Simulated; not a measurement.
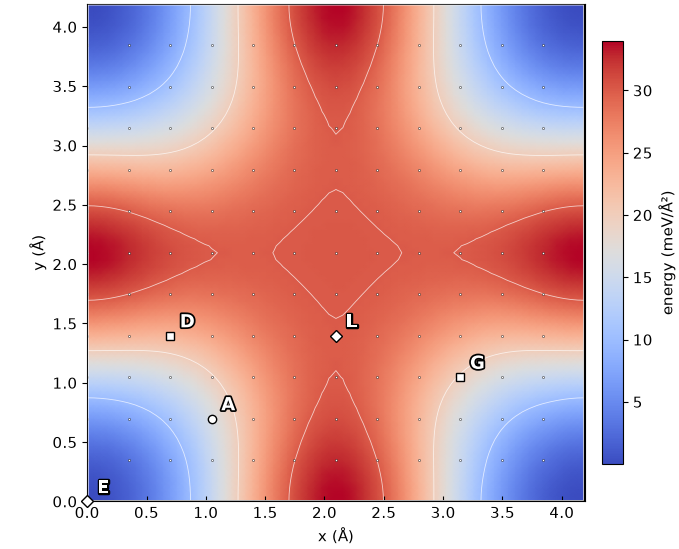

CdTe (Cmcm, No. 63; 8 atoms in the cell). 
- Gamma surface: rigid slide across a plane, one fault a cell; the plane is (0 0 1) of the conventional cell, and the faces at the cut hold Cd/Te and Cd/Te.
- Places are given modulo a cell vector. The map is drawn in real space over the plane of the slide.
- Nothing is relaxed (rigid halves, spacing across the cut fixed).
- The scan uses a 12 × 12 grid; 78 points were computed and 66 follow by symmetry.
- Energies: meV/Å², counted from the lowest grid point.
- All numbers below come from DFT LDA, scalar-relativistic, plane waves, PAW. Settings: cutoff 420 eV, k-mesh 9×9×4 in the order of the run's cell vectors, gaussian smearing 0.15 eV, no spin polarisation.

In the figure: a smooth colour map with a few white contour lines, dots at the grid points, the outline of one cell of the plane, lettered points. Between grid points the surface is interpolated.

**Is G the lowest point of the computed grid?**

No. G lies 19.7 meV/Å² above the lowest grid point, which is at (0/12, 0/12) of the cell vectors.

**What kind of point is each of A, D, E, G, L: minimum, saddle, maximum or slope?**

A: on a slope; D: on a slope; E: minimum; G: on a slope; L: saddle point. (In these two coordinates alone; a stationary point may lie a little off the grid point.)

**Rank the lettered points by energy, lowest first.**

E (0.0 meV/Å²), A (16.3 meV/Å²), G (19.7 meV/Å²), D (22.9 meV/Å²), L (30.0 meV/Å²).

PAW datasets: the set soft_1.

Timing: the run behind this (8 atoms in its input) needed 16 min on 4 threads of AMD EPYC 9B45 (Zen 5). The command was `dft run input.yaml --threads 4 --pin off --max-ram 8192MiB --backend cpu --events-out ev --progress --plain --runs-dir out`. The host was shared, and the program was a development build.
